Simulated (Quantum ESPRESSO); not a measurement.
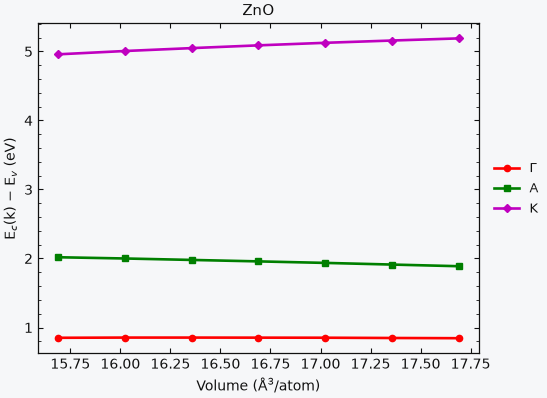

Lowest conduction level at each named k point, counted from the valence-band top at Γ.

System: ZnO, space group P6_3/mmc, 4 atoms in the cell. The cell is scaled at fixed shape and fractional positions. At 16.69 Å³/atom, a = 3.288 Å, c = 7.130 Å (hexagonal axes). Computed with Quantum ESPRESSO: PBE, SSSP 1.3 efficiency PBE, no spin polarisation, no spin-orbit coupling, 9×9×4 k mesh, 748 eV cutoff, Fermi-Dirac smearing of 0.05 eV.

Q: How does each level move from 15.69 Å³/atom to 17.69 Å³/atom?

A: Γ stays within 0.01 eV, A falls by 0.13 eV and K rises by 0.23 eV.

Q: What are the deformation potentials dE/d ln V?

A: Straight lines against ln V have slopes of −0.1 eV at Γ, −1.1 eV at A and +1.9 eV at K.

Q: Which of these conduction levels is lowest, and does that change?

A: The lowest is the one at Γ, over the whole range, so among these points the gap stays direct.

The values:
```csv
volume,Γ (eV),A (eV),K (eV),pressure (GPa)
15.69 Å³/atom,0.85,2.02,4.96,5.7
16.02 Å³/atom,0.85,2.00,5.01,3.4
16.36 Å³/atom,0.85,1.98,5.05,1.3
16.69 Å³/atom,0.85,1.96,5.09,−0.6
17.02 Å³/atom,0.85,1.94,5.12,−2.3
17.36 Å³/atom,0.85,1.91,5.16,−3.8
17.69 Å³/atom,0.84,1.89,5.19,−5.1
```

LDA, GGA and most meta-GGA functionals understate gaps. The usual form of ZnO is wurtzite. A mesh with an odd division misses points of the zone boundary, where a smaller gap can lie.

Time and hardware: 7 timed runs behind this (PBE single point; inputs of 4 atoms) needed 34 to 41 s of wall time each (median 37 s), on one thread of Intel Xeon 6975P-C (Granite Rapids). Launch command: `OMP_NUM_THREADS=1 pw.x -in pw.in > pw.out`. The hosts were shared with other jobs. The version of Quantum ESPRESSO was 7.5.
